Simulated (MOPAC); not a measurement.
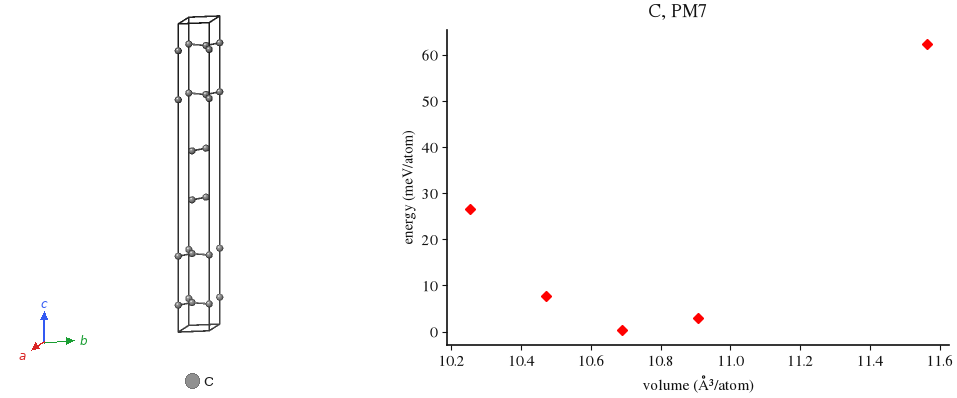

The figure shows the energy against volume for C, space group R-3m (No. 166). The conventional cell is drawn beside the plot.

Cell as given: a = 8.404 Å, b = 8.404 Å, c = 8.404 Å, α = 16.88°, β = 16.88°, γ = 16.88°; 4 atoms.

Computed with MOPAC 23.2.5: tight-binding or semiempirical theory, no spin polarisation; energies at scaled volumes of the given cell, shape and fractions fixed, counted from the fit's minimum, third-order Birch-Murnaghan fit. Level: PM7.

k mesh 1×1×1; occupations none; potentials the method's own minimal valence basis; program settings supercell 4,4,4.

The points at volume 11.13 Å³/atom and 11.34 Å³/atom are left out of the plot. What values does the calculation give there?

```
volume (Å³/atom)  energy (meV/atom)
           11.13              14.68
           11.34              34.75
```

Note: gamma point supercell; the atomic fractions, and in a volume scan the shape, are frozen while scaling, which makes layered, chain and framework solids too stiff.

Cost: 8 timed runs behind this took 25 s to 2.9 min of wall time each (median 25 s), on one thread of Arm Neoverse V1. Launch command: `mopac C.mop`. The hosts were shared, so the times are rough.
